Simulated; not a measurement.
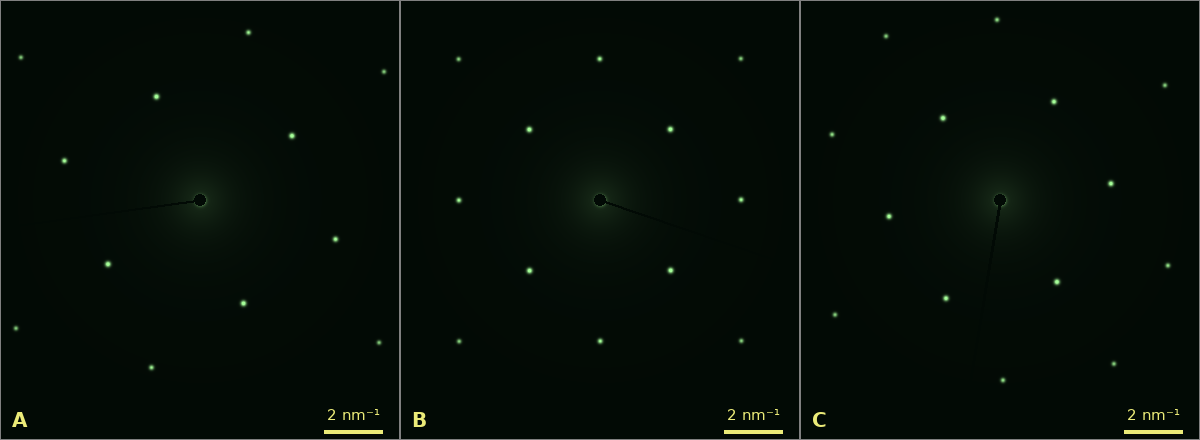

Kinematic zone-axis patterns, calculated for 300 keV electrons with B = 0.5 Å².

All three come from Pa, space group I4/mmm (No. 139), a = 4.050 Å, c = 3.277 Å. Structure: coordinates from a relaxation with the program, DFT, PAW plane waves, r2scan+U.

```
Pa
1.0
     4.04976    0.00000    0.00000
     0.00000    4.04976    0.00000
     0.00000    0.00000    3.27680
Pa
2
Direct
  0.00000 0.00000 0.00000
  0.50000 0.50000 0.50000
```

### Assign the zone axes [001], [100], [111] to A, B and C.

A is [100]: centred rectangular net of 0 1 1 at d = 2.55 Å and 0 -1 1 at d = 2.55 Å, at 78.0°. B is [001]: square net of 1 -1 0 at d = 2.86 Å and 1 1 0 at d = 2.86 Å, at 90.0°. C is [111]: centred rectangular net of -1 1 0 at d = 2.86 Å and -1 0 1 at d = 2.55 Å, at 63.6°.

Timing: the run behind this took 39 s of wall time on 2 threads of Arm Neoverse V2. The host was shared, and the program was a development build.
